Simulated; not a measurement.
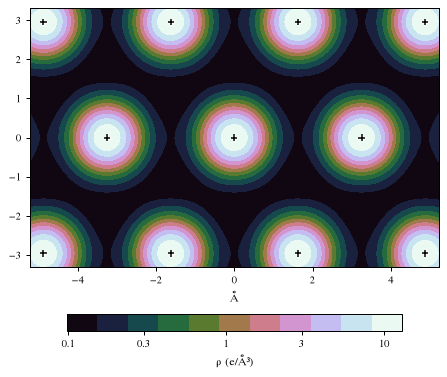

The valence pseudo-density on a plane through atoms (crosses mark nuclei in the plane).

Theory: Kohn-Sham DFT of a periodic cell, PBE, built-in PAW.

Candidates:
A. In, a = 3.25 Å, b = 3.25 Å, c = 4.95 Å, α = 90.00°, β = 90.00°, γ = 90.00°. Space group I4/mmm; computed pressure about 2 GPa in this cell.
B. AlRh, a = 2.98 Å, b = 2.98 Å, c = 2.98 Å, α = 90.00°, β = 90.00°, γ = 90.00°. Space group Pm-3m; a structure from a database of computed crystals, not necessarily the ambient phase; computed pressure about 5 GPa in this cell.
C. CdS, a = 4.26 Å, b = 4.26 Å, c = 5.80 Å, α = 90.00°, β = 90.00°, γ = 120.00°. Space group P3m1; a structure from a database of computed crystals, not necessarily the ambient phase.

**Which candidate gave the map?**

Candidate A: In on the (101) plane of the conventional cell, which holds In. In–In (3.25 Å): ρ is about 0.15 e/Å³ halfway. In–In (3.38 Å): ρ is about 0.12 e/Å³ halfway.

Timing: 3 timed runs behind this (PBE single point) took 0.82 to 2.9 s of wall time each, on 2 threads of Arm Neoverse V1 or Arm Neoverse V2. The hosts were shared with other jobs. The program was a development build.
